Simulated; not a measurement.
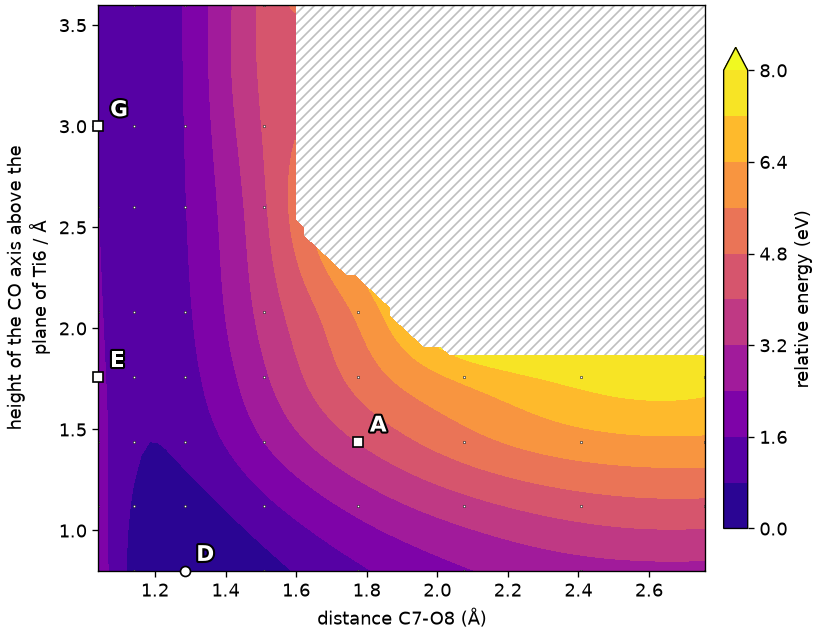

CO on a Ti(111) slab cut from the Im-3m phase, its upper half relaxed before the scan (6 atoms of substrate and one adsorbate in a 1 × 1 cell). CO lies flat over one site of a rigid substrate while its bond length and height are varied; it sits over a bridge site, heights counted from the top plane, its axis along a direction equivalent to the long diagonal of the hexagonal surface cell. Coordinates scanned: (1) distance C7-O8; (2) height of the CO axis above the plane of Ti6. Grid: 8 × 8 points. At 15 points there is no value (left out: too close to the surface, or the stretched molecule far from it). Points are written as (first, second). All energies are given in eV relative to the lowest grid point. The runs have no spin polarisation; a magnetic state may lie lower. Theory: DFT PBE, scalar-relativistic, plane waves, PAW. Settings: cutoff 420 eV, k-mesh 6×6×1, gaussian smearing 0.1 eV, no spin polarisation.

The picture shows filled contours, dots at the grid points, one colour for all values above the top of the scale, hatched blanks where no value was computed, lettered points. Between grid points the surface is interpolated.

> Rank the lettered points by energy, lowest first.

D (0.00 eV), G (1.54 eV), E (1.93 eV), A (4.02 eV).

PAW datasets: the set soft_1.

The run behind this (8 atoms in its input) took 38 min (wall time) on one thread of Arm Neoverse V1. Command: `dft run input.yaml --threads 1 --pin off --max-ram 3072MiB --backend cpu --events-out ev --progress --plain --runs-dir out`. The host was shared with other jobs. The program was a development build.
